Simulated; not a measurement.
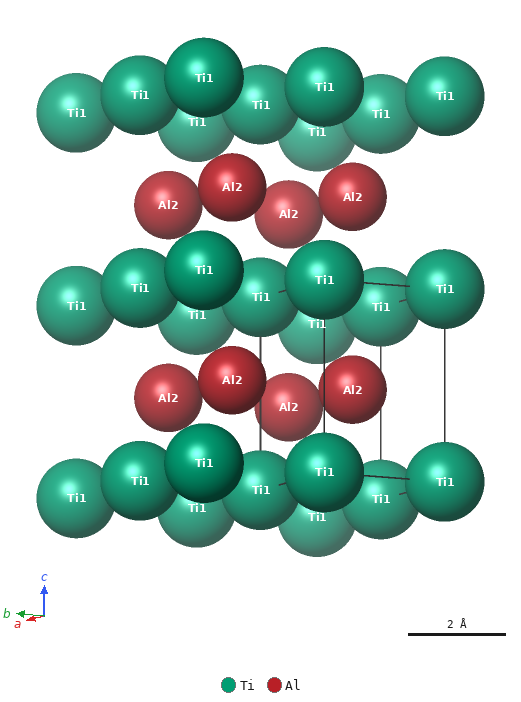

**Figure 1.** The input geometry of run 1 (spheres-only view of the cell of the calculation, repeated 2 × 2 × 2, seen at an oblique angle; atoms are numbered from 1 in the order of the input).

# What a change does: single-point calculation on TiAl

System: TiAl (2 atoms in the cell).
Method of run 1: DFT, PBE, plane waves, PAW, spin-polarised.

The structure derives from an entry of the Crystallography Open Database. Text and figures count atoms from 1; the logs count them from 0 in places.

**Input, run 1**
```yaml
crystal:
  lattice:
    - [2.8373, 0.0, 0.0]
    - [0.0, 2.8373, 0.0]
    - [0.0, 0.0, 4.0591]
  atoms:
    - { symbol: Ti, position: [0.0, 0.0, 0.0] }
    - { symbol: Al, position: [0.5, 0.5, 0.5] }
basis:
  ecutwfc: 420
kpoints:
  mp_grid: { grid: [14, 14, 10] }
hamiltonian:
  xc: pbe
scf:
  occupations: { method: gaussian, width: 0.1 }
output:
  forces: true
  eigenvalues: true
  stress: true
magnetization:
  spin_polarized: true
```

Launched with:
```bash
dft run input.yaml --threads 1 --pin off --max-ram 2560MiB --backend cpu --events-out ev --progress --plain --runs-dir out
```

Hardware: 1 thread of AMD EPYC (Zen 5), 192 GiB of memory available, shared host.

**Output, shortened to warnings, some set-up lines, iterations and results (run 1)**
```
Basis set: ecut = 420 eV, 657 PW (Γ), exchange–correlation on 40×40×60 points (8 copies of the dense FFT grid, shifted against one another)
Symmetry: 16 space group operations
k-points: 216 of 1960
Initial density: superposition of atomic densities (chi_scale 0.1, normalization cell, long waves kept (reshape's long-wave potential 0.00 eV rms))
[...]
SCF iter   1: F=—  HF=-3036.523763 eV  |F-HF|=—  |Δ(HF+E_count)|=         —  Δρ=6.55e-2 (↑5.94e-2 ↓6.55e-2)  dr2=2.82e-1  dr2_m=1.12e0  M=2.271 μB ∫|m|=2.271 μB  ethr=3.10e-3 …
SCF iter   2: F=—  HF=-3037.851288 eV  |F-HF|=—  |Δ(HF+E_count)|=         —  Δρ=4.08e-2 (↑4.08e-2 ↓2.43e-2)  dr2=4.30e-1  dr2_m=2.40e-1  M=1.079 μB ∫|m|=1.091 μB  β_m=0.30  …
SCF iter   3: F=—  HF=-3037.858905 eV  |F-HF|=—  |Δ(HF+E_count)|=   7.62e-3  Δρ=2.87e-2 (↑2.87e-2 ↓2.19e-2)  dr2=2.19e-1  dr2_m=1.51e-1  M=0.962 μB ∫|m|=0.977 μB  β_m=0.65  …
SCF iter   4: F=—  HF=-3038.080117 eV  |F-HF|=—  |Δ(HF+E_count)|=   2.21e-1  Δρ=2.65e-2 (↑2.65e-2 ↓1.08e-2)  dr2=7.46e-1  dr2_m=3.09e-2  M=0.586 μB ∫|m|=0.618 μB  β_m=0.48  …
SCF iter   5: F=—  HF=-3037.952349 eV  |F-HF|=—  |Δ(HF+E_count)|=   1.28e-1  Δρ=7.40e-3 (↑4.92e-3 ↓7.40e-3)  dr2=3.39e-3  dr2_m=1.09e-2  M=0.430 μB ∫|m|=0.470 μB  β_m=0.72  …
SCF iter   6: F=—  HF=-3037.974367 eV  |F-HF|=—  |Δ(HF+E_count)|=   2.20e-2  Δρ=2.98e-3 (↑2.98e-3 ↓2.32e-3)  dr2=7.00e-4  dr2_m=1.97e-3  M=0.220 μB ∫|m|=0.249 μB  β_m=0.86  …
SCF iter   7: F=—  HF=-3037.980792 eV  |F-HF|=—  |Δ(HF+E_count)|=   6.43e-3  Δρ=1.59e-3 (↑1.59e-3 ↓1.55e-3)  dr2=9.69e-5  dr2_m=7.17e-4  M=0.110 μB ∫|m|=0.121 μB  β_m=0.93  …
SCF iter   8: F=—  HF=-3037.982978 eV  |F-HF|=—  |Δ(HF+E_count)|=   2.19e-3  Δρ=6.28e-4 (↑6.28e-4 ↓3.77e-4)  dr2=3.92e-4  dr2_m=1.24e-5  M=0.006 μB ∫|m|=0.008 μB  β_m=0.96  …
SCF iter   9: F=—  HF=-3037.982958 eV  |F-HF|=—  |Δ(HF+E_count)|=         —  Δρ=1.37e-4 (↑1.37e-4 ↓1.37e-4)  dr2=2.79e-5  dr2_m=0.00e0  M=0.000 μB ∫|m|=0.000 μB  β_m=0.96  …
SCF iter  10: F=—  HF=-3037.983018 eV  |F-HF|=—  |Δ(HF+E_count)|=   5.92e-5  Δρ=3.16e-4 (↑3.16e-4 ↓3.16e-4)  dr2=2.40e-4  dr2_m=0.00e0  M=0.000 μB ∫|m|=0.000 μB  β_m=0.96  …
SCF iter  11: F=—  HF=-3037.982972 eV  |F-HF|=—  |Δ(HF+E_count)|=   4.57e-5  Δρ=6.72e-5 (↑6.72e-5 ↓6.72e-5)  dr2=8.61e-6  dr2_m=0.00e0  M=0.000 μB ∫|m|=0.000 μB  β_m=0.75  …
SCF iter  12: F=—  HF=-3037.982970 eV  |F-HF|=—  |Δ(HF+E_count)|=   1.85e-6  Δρ=6.03e-6 (↑6.03e-6 ↓6.03e-6)  dr2=1.18e-7  dr2_m=0.00e0  M=0.000 μB ∫|m|=0.000 μB  β_m=0.71  …
SCF iter  13: F=-3037.982970 eV  HF=-3037.982970 eV  |F-HF|=4.77e-10  |Δ(HF+E_count)|=   2.11e-8  Δρ=9.77e-7 (↑9.77e-7 ↓9.77e-7)  dr2=7.33e-10  dr2_m=0.00e0  M=0.000 μB …
SCF 1 converged in 13 iterations: F = -3037.982970 eV  dr2 = 7.33e-10
SCF converged after 13 iterations
Magnetization: 0.0000 μB (7.5000 up, 7.5000 down)
Absolute magnetization: 0.0000 μB (∫|ρ↑−ρ↓|)
Spin contamination: 0.0000 ħ² per cell (⟨S²⟩ above its minimum at these occupations)
Per-site moments (μB) at R_I (Å): [(0.0, 1.17038625), (0.0, 1.17038625)]
Free energy (F): -3037.982970 eV
Harris-Foulkes:  -3037.982970 eV  (|F-HF|=4.77e-10)
Internal energy: -3037.974140 eV  (E = F + TS)
E sigma→0 (E₀):  -3037.978555 eV
Entropy (-TS):   -0.008830 eV (-4.415 meV/atom)
Fermi energy:    10.900453 eV
--- Per-component energies (eV) ---
  E_band       = -166.184181
  E_kinetic    = 296.158674
  E_local      = -1078.241541  (includes V_loc(G=0)·N_el)
  E_nonlocal   = 19.071101
  E_hartree    = 461.752191
  E_xc         = -137.636047
  E_vxc        = -151.475933  (∫ρ·V_xc dr)
  E_paw        = -1515.498225  (= ΣΔE_a)
  E_vpaw       = -175.200033  (= ΣTr[D̂ρ^β])
  E_aug_tail   = 0.000119  (compensation charges beyond the density's cutoff)
  E_ewald      = -1083.580411
  E_smearing   = -0.008830  (= −TS)
  E_closure    = 0.000000  (closes the sum)
  Σ components = -3037.982970   (vs F -3037.982970, Δ=0.00e0)
--- Forces (eV/Å), atoms counted from 1 ---
  atom   1  Ti    -0.00000000    -0.00000000     0.00000000
  atom   2  Al     0.00000000     0.00000000     0.00000000
  max |Σ_I F_I| component: 1.48e-31 eV/Å
--- Stress (GPa, compression-positive) ---
       -1.030496       0.000000       0.000000
        0.000000      -1.030496       0.000000
        0.000000       0.000000      -0.118915
  P = ⅓ Tr σ = -0.7266 GPa (-7.266 kbar)
```

For run 2 the input was changed thus:
```diff
-  mp_grid: { grid: [14, 14, 10] }
+  mp_grid: { grid: [6, 6, 4] }
-magnetization:
-  spin_polarized: true
```

What does this change do to the results?

With the same functional and potentials, run 2 lies 1.2 meV per atom lower (other lines of the input change too). The pressure goes from −0.73 to −0.58 GPa. The SCF takes 6 iterations against 13. The irreducible k-points go from 216 to 30. The two runs start from different initial densities, which also moves the count.

**Output, shortened to warnings, some set-up lines, iterations and results (run 2)**
```
Basis set: ecut = 420 eV, 657 PW (Γ), exchange–correlation on 40×40×60 points (8 copies of the dense FFT grid, shifted against one another)
Symmetry: 16 space group operations
k-points: 30 of 144
Initial density: superposition of atomic densities (neutral atoms: chi_scale 0, normalization atom), corrected by the library's trained network
[...]
SCF iter   1: F=—  HF=-3037.985919 eV  |F-HF|=—  |Δ(HF+E_count)|=         —  Δρ=3.40e-3  dr2=2.01e-3  ethr=1.77e-3  ⟨swp⟩=5.0  Hψ=1825  notcnv=0
SCF iter   2: F=—  HF=-3037.985483 eV  |F-HF|=—  |Δ(HF+E_count)|=   4.36e-4  Δρ=1.82e-3  dr2=7.93e-4  ethr=1.34e-5  ⟨swp⟩=1.4  Hψ=626  notcnv=0
SCF iter   3: F=—  HF=-3037.985436 eV  |F-HF|=—  |Δ(HF+E_count)|=   4.75e-5  Δρ=2.24e-4  dr2=2.69e-5  ethr=5.29e-6  ⟨swp⟩=2.2  Hψ=493  notcnv=0
SCF iter   4: F=—  HF=-3037.985469 eV  |F-HF|=—  |Δ(HF+E_count)|=   3.30e-5  Δρ=6.22e-5  dr2=6.61e-7  ethr=1.79e-7  ⟨swp⟩=2.0  Hψ=444  notcnv=0
SCF iter   5: F=-3037.985469 eV  HF=-3037.985469 eV  |F-HF|=1.50e-8  |Δ(HF+E_count)|=   1.58e-7  Δρ=1.28e-5  dr2=3.83e-8  ethr=4.41e-9  ⟨swp⟩=2.5  Hψ=587  notcnv=0
SCF iter   6: F=-3037.985469 eV  HF=-3037.985469 eV  |F-HF|=1.09e-10  |Δ(HF+E_count)|=   4.56e-9  Δρ=1.45e-6  dr2=4.61e-10  ethr=2.55e-10  ⟨swp⟩=1.7  Hψ=1147  notcnv=0
SCF 1 converged in 6 iterations: F = -3037.985469 eV  dr2 = 4.61e-10
SCF converged after 6 iterations
Free energy (F): -3037.985469 eV
Harris-Foulkes:  -3037.985469 eV  (|F-HF|=1.09e-10)
Internal energy: -3037.977700 eV  (E = F + TS)
E sigma→0 (E₀):  -3037.981585 eV
Entropy (-TS):   -0.007769 eV (-3.884 meV/atom)
Fermi energy:    10.929235 eV
--- Per-component energies (eV) ---
  E_band       = -166.779549
  E_kinetic    = 296.041610
  E_local      = -1077.465222  (includes V_loc(G=0)·N_el)
  E_nonlocal   = 18.975327
  E_hartree    = 461.118923
  E_xc         = -137.633294
  E_vxc        = -151.472096  (∫ρ·V_xc dr)
  E_paw        = -1515.434753  (= ΣΔE_a)
  E_vpaw       = -175.096977  (= ΣTr[D̂ρ^β])
  E_aug_tail   = 0.000119  (compensation charges beyond the density's cutoff)
  E_ewald      = -1083.580411
  E_smearing   = -0.007769  (= −TS)
  E_closure    = 0.000000  (closes the sum)
  Σ components = -3037.985469   (vs F -3037.985469, Δ=0.00e0)
--- Forces (eV/Å), atoms counted from 1 ---
  atom   1  Ti     0.00000000     0.00000000     0.00000000
  atom   2  Al     0.00000000    -0.00000000     0.00000000
  max |Σ_I F_I| component: 4.93e-32 eV/Å
--- Stress (GPa, compression-positive) ---
       -0.835559       0.000000       0.000000
        0.000000      -0.835559       0.000000
        0.000000       0.000000      -0.056737
  P = ⅓ Tr σ = -0.5760 GPa (-5.760 kbar)
```

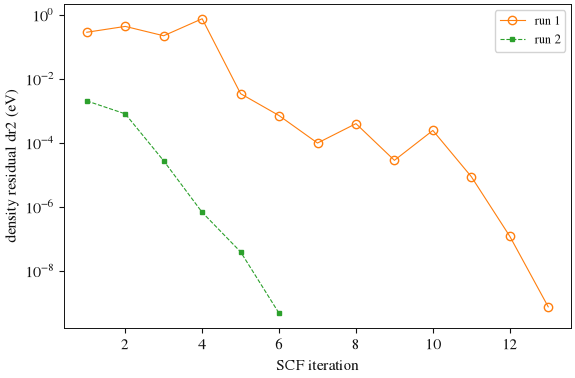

**Figure 2.** Convergence of the two runs: density residual dr2 against the SCF iteration. Run 1 takes 13 iterations in all, and run 2 takes 6.

**The two runs side by side**

| quantity | run 1 | run 2 |
| --- | --- | --- |
| outcome | converged | converged |
| free energy per atom (eV) | −1518.9915 | −1518.9927 |
| energy per atom, smearing taken to zero (eV) | −1518.9893 | −1518.9908 |
| gap on the mesh (eV) | 0.00 | 0.00 |
| net moment of the cell (μB) | 0.00 | – |
| absolute moment of the cell (μB) | 0.00 | – |
| pressure (GPa) | −0.73 | −0.58 |
| largest force (eV/Å) | 0.000 | 0.000 |
| SCF iterations | 13 | 6 |
| irreducible k-points | 216 | 30 |
| plane waves at Γ | 657 | 657 |
| wall time (shared host) | 4.8 s | 0.51 s |

For run 1: Warnings: spin is on but no starting moments are given; no lower state was ruled out.
